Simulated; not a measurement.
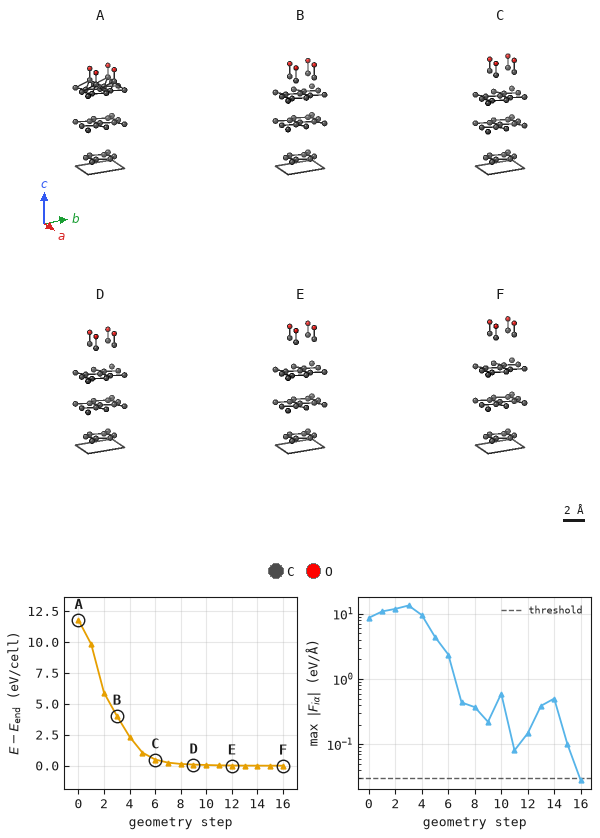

Frames of a constrained relaxation of a slab of composition C7O (cut from the R-3m phase), marked on the history of the run. The picture is a ball-and-stick view of the 2 × 2 repeat of the cell, outlined in the plane, without the vacuum, seen slightly off an axis.

Case: CO put at a hollow C-C site. The slab is the (0 0 1) face of C with CO on it. 2 atoms are held fixed.

Method: DFT PBE+D3(BJ), scalar-relativistic, plane waves, PAW.

The input:
```yaml
crystal:
  lattice:
    - [2.4650495083, 0.0, 0.0]
    - [-1.2325247541, 2.1347954958, 0.0]
    - [0.0, 0.0, 26.8487123425]
  atoms:
    - { symbol: C, position: [0.6666666667, 0.3333333333, 0.3165887396] }
    - { symbol: C, position: [0.3333333333, 0.6666666667, 0.3166487054] }
    - { symbol: C, position: [0.3333333333, 0.6666666667, 0.4413079859] }
    - { symbol: C, position: [0.0, 0.0, 0.4413679518] }
    - { symbol: C, position: [0.0, 0.0, 0.5660272323] }
    - { symbol: C, position: [0.6666666667, 0.3333333333, 0.5660871981] }
    - { symbol: C, position: [0.3333333333, 0.6666666667, 0.5914142973] }
    - { symbol: O, position: [0.3333333333, 0.6666666667, 0.6342468914] }
basis:
  ecutwfc: 420
kpoints:
  mp_grid: { grid: [12, 12, 1] }
hamiltonian:
  xc: pbe
  dispersion: d3bj
scf:
  occupations: { method: gaussian, width: 0.05 }
output:
  forces: true
  eigenvalues: true
relax:
  adjacent_minimum: "off"
  f_tol: 0.03
  max_steps: 70
  constraints: [{ sites: [0, 1] }]
efield:
  axis: 3
  dipole_correction: true
  ramp_width: 0.04
```

Run as
```bash
dft run input.yaml --threads 1 --pin off --max-ram 2560MiB --backend cpu --events-out ev --progress --plain --runs-dir out
```

> Describe the path.

Over 16 geometry steps the energy falls by 11.783 eV per cell of the calculation. Largest force component: 8.7 eV/Å at the start, 0.028 eV/Å at the end. The largest moves, 2.52 Å, are those of C7 and O8. C7 goes along the normal (+c). Largest moves by element: C 2.52 Å, O 2.50 Å. The lattice vectors keep their values. Among the contacts that change: C5–C7 1.578 → 3.470 Å, C7–O8 1.150 → 1.134 Å. Near contacts open: C5–C7 (1.58 → 3.47 Å), C6–C7 (1.58 → 3.47 Å). The run may lie on a higher electronic state than the lowest, so the end point isn't shown to be the ground-state structure. Cost: 110 s on 1 thread of Intel(R) Xeon(R) Platinum 8488C (Sapphire Rapids) (shared host), peak memory 0.41 GiB. From step 0 to 3: C and O atoms move most (0.47 Å), energy −7.743 eV per cell of the calculation. From step 3 to 6: C7 moves most (0.55 Å), energy −3.543 eV per cell of the calculation. From step 6 to 9: C and O atoms move most (0.59 Å), energy −0.410 eV per cell of the calculation. From step 9 to 12: C and O atoms move most (0.58 Å), energy −74.7 meV per cell of the calculation. From step 12 to 16: C and O atoms move most (0.44 Å), energy −12.7 meV per cell of the calculation.

```json
{"step": "0", "E − E(0), meV/atom": "0.00", "largest force component, eV/Å": "8.6954"}
{"step": "1", "E − E(0), meV/atom": "-245.43", "largest force component, eV/Å": "10.8879"}
{"step": "2", "E − E(0), meV/atom": "-735.39", "largest force component, eV/Å": "11.9164"}
{"step": "3", "E − E(0), meV/atom": "-967.84", "largest force component, eV/Å": "13.4292"}
{"step": "4", "E − E(0), meV/atom": "-1180.02", "largest force component, eV/Å": "9.5749"}
{"step": "5", "E − E(0), meV/atom": "-1339.79", "largest force component, eV/Å": "4.4098"}
{"step": "6", "E − E(0), meV/atom": "-1410.73", "largest force component, eV/Å": "2.3770"}
{"step": "7", "E − E(0), meV/atom": "-1442.00", "largest force component, eV/Å": "0.4387"}
{"step": "8", "E − E(0), meV/atom": "-1455.37", "largest force component, eV/Å": "0.3712"}
{"step": "9", "E − E(0), meV/atom": "-1462.01", "largest force component, eV/Å": "0.2210"}
{"step": "10", "E − E(0), meV/atom": "-1466.08", "largest force component, eV/Å": "0.5978"}
{"step": "11", "E − E(0), meV/atom": "-1469.46", "largest force component, eV/Å": "0.0806"}
{"step": "12", "E − E(0), meV/atom": "-1471.34", "largest force component, eV/Å": "0.1474"}
{"step": "13", "E − E(0), meV/atom": "-1472.30", "largest force component, eV/Å": "0.3885"}
{"step": "14", "E − E(0), meV/atom": "-1472.67", "largest force component, eV/Å": "0.5027"}
{"step": "15", "E − E(0), meV/atom": "-1472.83", "largest force component, eV/Å": "0.1003"}
{"step": "16", "E − E(0), meV/atom": "-1472.93", "largest force component, eV/Å": "0.0281"}
```

Limits of the set-up: the periodic images lie only 2.5 Å apart, so the values are limited by the cell's size.
